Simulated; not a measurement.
GaN

```yaml
crystal:
  lattice:
    - [2.25410, -2.25410, 0.00000]
    - [2.25410, 2.25410, 0.00000]
    - [0.00000, 0.00000, 3.83197]
  atoms:
    - { symbol: Ga, position: [0.00000, 0.00000, 0.00000] }
    - { symbol: Ga, position: [0.50000, 0.50000, 0.50000] }
    - { symbol: N, position: [0.50000, 0.50000, 0.00000] }
    - { symbol: N, position: [0.00000, 0.00000, 0.50000] }
```

Space group I4/mmm; a cell that goes back to a database of computed crystals (as listed there, or changed since), not necessarily the ambient phase.

Computed with DFT r2SCAN, scalar-relativistic, plane waves, PAW.

**What will maps of the valence pseudo-density and electron localisation function show?**

Ga–N (1.92 Å): the density is about 0.77 e/Å³ at the midpoint; the ELF peaks at about 0.80 in the valence shell of N, 0.6 Å from its nucleus, and is about 0.45 at the midpoint.

**Does the calculation make it a metal, or give it a gap?**

It is gapped, with a Kohn–Sham gap of 0.54 eV on the k-point mesh (the band edges may lie off the mesh, which would make the gap smaller).

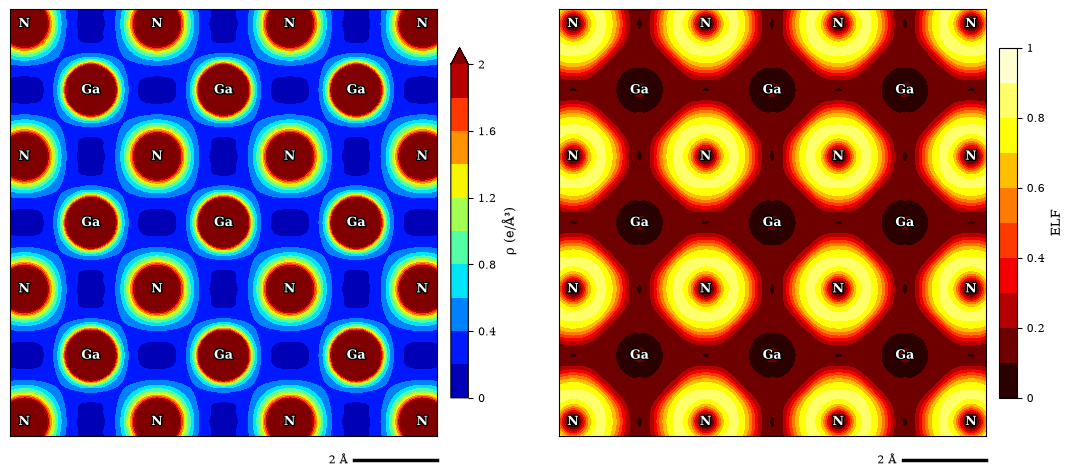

Computed valence pseudo-density and electron localisation function on the (001) plane of the conventional cell, in this order. 

Core electrons are frozen (PAW), and the valence fields are smoothed inside the atomic spheres.

Time and hardware: the r2SCAN single point behind this (2 atoms in its input) needed 6.8 s (wall time) on one thread of Intel Xeon at 2.7 GHz, with a peak memory of 0.42 GiB. Launch command: `dft run input.yaml --threads 1 --pin off --max-ram 2560MiB --backend cpu --events-out ev --progress --plain --runs-dir out`. The host was shared with other jobs. The program was a development build.
